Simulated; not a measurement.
**Two runs on HfO2**

System: HfO2 (12 atoms in the cell).
Method of the first run: Kohn-Sham DFT of a periodic cell, revPBE, built-in PAW, no spin polarisation.

The structure derives from a Materials Project entry. Text and figures count atoms from 1; the logs count them from 0 in places.

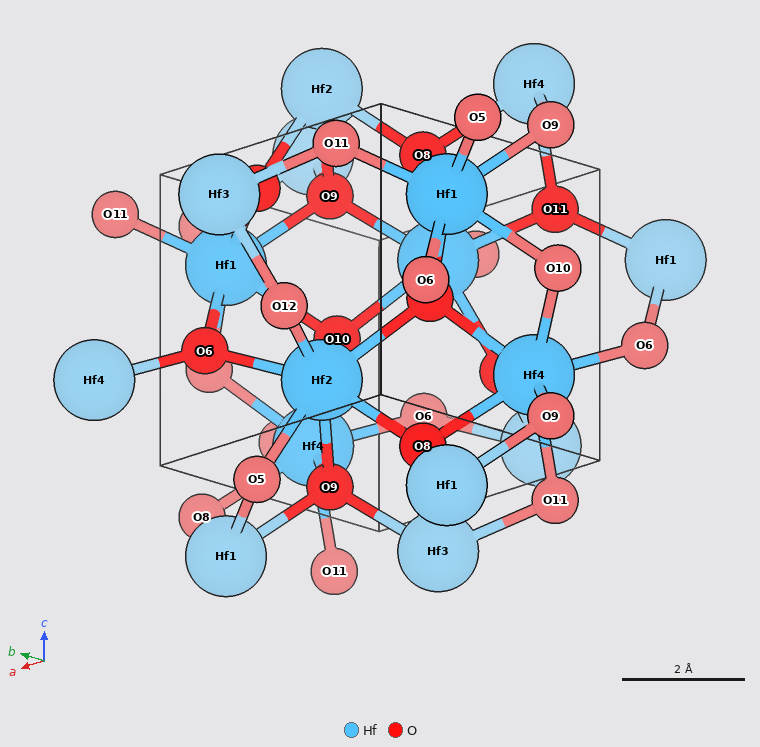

Figure 1. The structure as given in the input (ball-and-stick view of the cell of the calculation, seen at an oblique angle; neighbours outside the cell are drawn fainter; atoms are numbered from 1 in the order of the input).

The input, the first run:
```yaml
crystal:
  lattice:
    - [5.21946336, 0.0, 0.0]
    - [0.0, 5.00476369, 0.0]
    - [0.0, 0.0, 5.03268505]
  atoms:
    - { symbol: Hf, position: [0.966994, 0.73252082, 0.74144035] }
    - { symbol: Hf, position: [0.533006, 0.73252082, 0.24144035] }
    - { symbol: Hf, position: [0.466994, 0.26747918, 0.74144035] }
    - { symbol: Hf, position: [0.033006, 0.26747918, 0.24144035] }
    - { symbol: O, position: [0.63212745, 0.9286454, 0.87926726] }
    - { symbol: O, position: [0.86787255, 0.9286454, 0.37926726] }
    - { symbol: O, position: [0.23394852, 0.53988305, 0.49229239] }
    - { symbol: O, position: [0.26605148, 0.53988305, 0.99229239] }
    - { symbol: O, position: [0.76605148, 0.46011695, 0.99229239] }
    - { symbol: O, position: [0.73394852, 0.46011695, 0.49229239] }
    - { symbol: O, position: [0.13212745, 0.0713546, 0.87926726] }
    - { symbol: O, position: [0.36787255, 0.0713546, 0.37926726] }
hamiltonian:
  xc: revpbe
  pseudopotentials: { kind: paw }
kpoints:
  mp_grid: { grid: [5, 6, 5] }
scf:
  occupations: { method: fermi_dirac, width: 0.05 }
output:
  forces: true
  stress: true
  eigenvalues: true
  write_density: true
  write_potential: true
  elf: true
  volumetric_format: npy
```

Command:
```bash
dft run input.yaml --threads 2 --pin off --max-ram 5120MiB --backend cpu --events-out ev --progress --plain --runs-dir out
```

Hardware: 2 threads of Arm Neoverse V2, 24 GiB of memory available, shared host.

Output, shortened to warnings, some set-up lines, iterations and results (the first run):
```
Basis set: ecut = 420 eV, 2577 PW (Γ), exchange–correlation on 72×72×72 points (8 copies of the dense FFT grid, shifted against one another)
Symmetry: 4 space group operations
k-points: 36 of 150 (time reversal used)
Initial density: superposition of atomic densities (neutral atoms: chi_scale 0, normalization atom), corrected by the library's trained network
[...]
SCF iter   1: F=—  HF=-67491.161535 eV  |F-HF|=—  |Δ(HF+E_count)|=         —  Δρ=4.62e-3  dr2=2.31e-2  ethr=1.77e-3  ⟨swp⟩=5.5  Hψ=10354  notcnv=0  defer=92
SCF iter   2: F=—  HF=-67491.160348 eV  |F-HF|=—  |Δ(HF+E_count)|=   1.19e-3  Δρ=2.25e-3  dr2=3.06e-3  ethr=1.52e-5  ⟨swp⟩=2.0  Hψ=5942  notcnv=0  defer=126
SCF iter   3: F=—  HF=-67491.161314 eV  |F-HF|=—  |Δ(HF+E_count)|=   9.66e-4  Δρ=1.01e-3  dr2=9.90e-4  ethr=2.01e-6  ⟨swp⟩=2.2  Hψ=5467  notcnv=0  defer=126
SCF iter   4: F=—  HF=-67491.161682 eV  |F-HF|=—  |Δ(HF+E_count)|=   3.68e-4  Δρ=1.89e-4  dr2=4.78e-5  ethr=6.51e-7  ⟨swp⟩=2.0  Hψ=5006  notcnv=0  defer=126
SCF iter   5: F=—  HF=-67491.162029 eV  |F-HF|=—  |Δ(HF+E_count)|=   3.46e-4  Δρ=1.16e-4  dr2=1.41e-5  ethr=3.14e-8  ⟨swp⟩=2.0  Hψ=5694  notcnv=0  defer=126
SCF iter   6: F=—  HF=-67491.162036 eV  |F-HF|=—  |Δ(HF+E_count)|=   6.93e-6  Δρ=4.10e-5  dr2=2.19e-6  ethr=9.29e-9  ⟨swp⟩=2.0  Hψ=5556  notcnv=0  defer=126
SCF iter   7: F=—  HF=-67491.162037 eV  |F-HF|=—  |Δ(HF+E_count)|=   1.62e-6  Δρ=2.63e-5  dr2=8.08e-7  ethr=1.44e-9  ⟨swp⟩=2.0  Hψ=5153  notcnv=0  defer=126
SCF iter   8: F=-67491.162037 eV  HF=-67491.162037 eV  |F-HF|=9.83e-8  |Δ(HF+E_count)|=   2.26e-7  Δρ=7.40e-6  dr2=6.30e-8  ethr=6.58e-11  ⟨swp⟩=12.8  Hψ=25387  notcnv=0
SCF 1 converged in 8 iterations: F = -67491.162037 eV  dr2 = 6.30e-8
SCF converged after 8 iterations
Free energy (F): -67491.162037 eV
Harris-Foulkes:  -67491.162037 eV  (|F-HF|=9.83e-8)
Internal energy: -67491.162037 eV  (E = F + TS)
E sigma→0 (E₀):  -67491.162037 eV
Fermi energy:    17.592867 eV
--- Per-component energies (eV) ---
  E_band       = 190.936909
  E_kinetic    = 3101.483448
  E_local      = -23353.407736  (includes V_loc(G=0)·N_el)
  E_nonlocal   = -4596.437316
  E_hartree    = 10723.137111
  E_xc         = -1797.797388
  E_vxc        = -1824.401725  (∫ρ·V_xc dr)
  E_paw        = -29017.913166  (= ΣΔE_a)
  E_vpaw       = 5417.414103  (= ΣTr[D̂ρ^β])
  E_aug_tail   = 0.019708  (compensation charges beyond the density's cutoff)
  E_ewald      = -22549.594236
  E_core_change = -0.652462  (= ΣΔE_core)
  E_smearing   = -0.000000  (= −TS)
  E_closure    = 0.000000  (closes the sum)
  Σ components = -67491.162037   (vs F -67491.162037, Δ=0.00e0)
--- Forces (eV/Å), atoms counted from 1 ---
  atom   1  Hf     0.06305379    -0.02607718     0.09472696
  atom   2  Hf    -0.06305379    -0.02607718     0.09472696
  atom   3  Hf     0.06305379     0.02607718     0.09472696
  atom   4  Hf    -0.06305379     0.02607718     0.09472696
  atom   5  O     -0.03892566    -0.03993916    -0.02028927
  atom   6  O      0.03892566    -0.03993916    -0.02028927
  atom   7  O      0.04293020     0.09984480    -0.07446494
  atom   8  O     -0.04293020     0.09984480    -0.07446494
  atom   9  O     -0.04293020    -0.09984480    -0.07446494
  atom  10  O      0.04293020    -0.09984480    -0.07446494
  atom  11  O     -0.03892566     0.03993916    -0.02028927
  atom  12  O      0.03892566     0.03993916    -0.02028927
  max |Σ_I F_I| component: 1.09e-4 eV/Å
--- Stress (GPa, compression-positive) ---
       13.612599       0.000000       0.000000
        0.000000      13.728749       0.000000
        0.000000       0.000000      13.209576
  P = ⅓ Tr σ = 13.5170 GPa (135.170 kbar)
```

For the second run the input was changed thus:
```diff
-  xc: revpbe
+  xc: pbe
-  mp_grid: { grid: [5, 6, 5] }
+  mp_grid: { grid: [2, 2, 2] }
-  write_density: true
-  write_potential: true
-  elf: true
-  volumetric_format: npy
```

What does this change do to the results?

The total energies belong to different methods, so their difference says nothing on which is more stable or more accurate. The pressure goes from 13.52 to 9.83 GPa. The largest force goes from 0.132 to 0.111 eV/Å. The functional changes from revPBE to PBE. The number of SCF iterations is the same. The irreducible k-points go from 36 to 8. On the same kind of shared host the second run took about 0.081 times as long.

Output, shortened to warnings, some set-up lines, iterations and results (the second run):
```
Basis set: ecut = 420 eV, 2577 PW (Γ), exchange–correlation on 72×72×72 points (8 copies of the dense FFT grid, shifted against one another)
Symmetry: 4 space group operations
k-points: 8
Initial density: superposition of atomic densities (neutral atoms: chi_scale 0, normalization atom), corrected by the library's trained network
[...]
SCF iter   1: F=—  HF=-67446.187523 eV  |F-HF|=—  |Δ(HF+E_count)|=         —  Δρ=3.59e-3  dr2=1.21e-2  ethr=1.77e-3  ⟨swp⟩=5.6  Hψ=2312  notcnv=0  defer=18
SCF iter   2: F=—  HF=-67446.187379 eV  |F-HF|=—  |Δ(HF+E_count)|=   1.44e-4  Δρ=1.70e-3  dr2=1.54e-3  ethr=7.98e-6  ⟨swp⟩=2.0  Hψ=1328  notcnv=0  defer=28
SCF iter   3: F=—  HF=-67446.187950 eV  |F-HF|=—  |Δ(HF+E_count)|=   5.71e-4  Δρ=7.98e-4  dr2=5.00e-4  ethr=1.01e-6  ⟨swp⟩=2.4  Hψ=1030  notcnv=0  defer=2
SCF iter   4: F=—  HF=-67446.188206 eV  |F-HF|=—  |Δ(HF+E_count)|=   2.56e-4  Δρ=1.34e-4  dr2=2.79e-5  ethr=3.29e-7  ⟨swp⟩=2.0  Hψ=1137  notcnv=0  defer=2
SCF iter   5: F=—  HF=-67446.188489 eV  |F-HF|=—  |Δ(HF+E_count)|=   2.83e-4  Δρ=8.50e-5  dr2=7.72e-6  ethr=1.84e-8  ⟨swp⟩=2.0  Hψ=1260  notcnv=0  defer=2
SCF iter   6: F=—  HF=-67446.188488 eV  |F-HF|=—  |Δ(HF+E_count)|=   1.17e-6  Δρ=3.26e-5  dr2=1.59e-6  ethr=5.08e-9  ⟨swp⟩=2.0  Hψ=1088  notcnv=0  defer=2
SCF iter   7: F=—  HF=-67446.188488 eV  |F-HF|=—  |Δ(HF+E_count)|=   5.51e-7  Δρ=1.29e-5  dr2=2.15e-7  ethr=1.05e-9  ⟨swp⟩=2.4  Hψ=1182  notcnv=0  defer=2
SCF iter   8: F=-67446.188488 eV  HF=-67446.188488 eV  |F-HF|=3.09e-9  |Δ(HF+E_count)|=   4.70e-8  Δρ=3.26e-6  dr2=1.43e-8  ethr=6.58e-11  ⟨swp⟩=8.2  Hψ=2833  notcnv=0
SCF 1 converged in 8 iterations: F = -67446.188488 eV  dr2 = 1.43e-8
SCF converged after 8 iterations
Free energy (F): -67446.188488 eV
Harris-Foulkes:  -67446.188488 eV  (|F-HF|=3.09e-9)
Internal energy: -67446.188488 eV  (E = F + TS)
E sigma→0 (E₀):  -67446.188488 eV
Fermi energy:    17.517741 eV
--- Per-component energies (eV) ---
  E_band       = 178.954571
  E_kinetic    = 3098.052526
  E_local      = -23356.745136  (includes V_loc(G=0)·N_el)
  E_nonlocal   = -4586.412919
  E_hartree    = 10718.298076
  E_xc         = -1793.895353
  E_vxc        = -1822.928645  (∫ρ·V_xc dr)
  E_paw        = -28975.911306  (= ΣΔE_a)
  E_vpaw       = 5410.377456  (= ΣTr[D̂ρ^β])
  E_aug_tail   = 0.019860  (compensation charges beyond the density's cutoff)
  E_ewald      = -22549.594236
  E_smearing   = -0.000000  (= −TS)
  E_closure    = 0.000000  (closes the sum)
  Σ components = -67446.188488   (vs F -67446.188488, Δ=0.00e0)
--- Forces (eV/Å), atoms counted from 1 ---
  atom   1  Hf     0.05442671    -0.02336718     0.08018054
  atom   2  Hf    -0.05442671    -0.02336718     0.08018054
  atom   3  Hf     0.05442671     0.02336718     0.08018054
  atom   4  Hf    -0.05442671     0.02336718     0.08018054
  atom   5  O     -0.04116521    -0.03870257    -0.00928765
  atom   6  O      0.04116521    -0.03870257    -0.00928765
  atom   7  O      0.01596699     0.08408191    -0.07088864
  atom   8  O     -0.01596699     0.08408191    -0.07088864
  atom   9  O     -0.01596699    -0.08408191    -0.07088864
  atom  10  O      0.01596699    -0.08408191    -0.07088864
  atom  11  O     -0.04116521     0.03870257    -0.00928765
  atom  12  O      0.04116521     0.03870257    -0.00928765
  max |Σ_I F_I| component: 1.70e-5 eV/Å
--- Stress (GPa, compression-positive) ---
        9.841580       0.000000       0.000000
        0.000000       9.986461       0.000000
        0.000000       0.000000       9.671738
  P = ⅓ Tr σ = 9.8333 GPa (98.333 kbar)
```

The two runs side by side:

```csv
quantity,the first run,the second run
outcome,converged,converged
free energy per atom (eV),−5624.2635,−5620.5157
gap on the mesh (eV),4.54,4.57
pressure (GPa),13.52,9.83
largest force (eV/Å),0.132,0.111
SCF iterations,8,8
irreducible k-points,36,8
plane waves at Γ,2577,2577
wall time (shared host),30 s,2.4 s
```

For both runs: Spin–orbit coupling is left out, which matters for Hf. For the first run: Points of doubt noted for this run: forces on files of another functional. The cell is under a pressure of 13.5 GPa at this level, so it is not at its volume of zero pressure. For the second run: The cell is under a pressure of 9.8 GPa at this level, so it is not at its volume of zero pressure.
